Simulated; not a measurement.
This input was run:

```
crystal:
  lattice:
    - [4.4088339752, 0.0, 0.0]
    - [-2.2044169876, 3.8181622236, 0.0]
    - [0.0, 0.0, 7.1920936485]
  atoms:
    - { symbol: Ca, position: [0.0, 0.0, 0.0] }
    - { symbol: Cd, position: [0.3333333333, 0.6666666667, 0.6336383048] }
    - { symbol: Cd, position: [0.6666666667, 0.3333333333, 0.3663616952] }
    - { symbol: As, position: [0.3333333333, 0.6666666667, 0.2373623222] }
    - { symbol: As, position: [0.6666666667, 0.3333333333, 0.7626376778] }
kpoints:
  mp_grid: { grid: [6, 6, 2] }
  band_path:
    path:
      - [0.0, 0.0, 0.0]
      - [0.5, 0.0, 0.0]
      - [0.3333333333, 0.3333333333, 0.0]
      - [0.0, 0.0, 0.5]
      - [0.5, 0.0, 0.5]
      - [0.3333333333, 0.3333333333, 0.5]
    npoints: 1
hamiltonian:
  xc: hse06
scf:
  occupations: { method: fixed }
  n_extra_bands: 5
output:
  forces: true
  stress: true
  eigenvalues: true
```

Command:
```bash
dft run input.yaml --threads 4 --pin off --max-ram 4608MiB --backend cpu --events-out ev --progress --plain --runs-dir out
```

What does the calculation give for the electronic structure?

There is a gap; over the k points computed it is 0.96 eV (direct among those points). The upper group of valence states starts about 5.5 eV under the valence-band top (which lies at −0.5 eV on this axis), with a gap beneath it; it holds about 12 electrons a cell.

The k mesh is coarse, so the curve is spiky and fine features aren't converged.

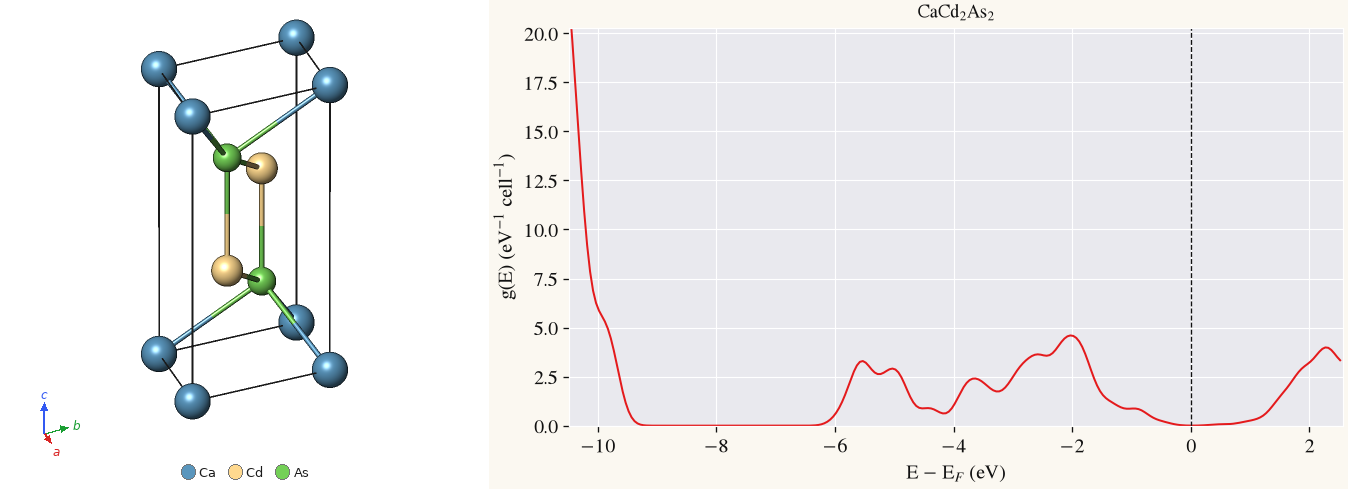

Density of states, beside the structure. Energies are counted from the Fermi level, put mid-gap where there is a gap. The curve is built from the levels of the k mesh with Gaussians 0.4 eV wide, which also blur the band edges.

Run time: the HSE06 single point behind this (5 atoms in its input) took 90 s (wall time) on 4 threads of Arm Neoverse V1, with a peak memory of 2.5 GiB. The host was shared, and the program was a development build.
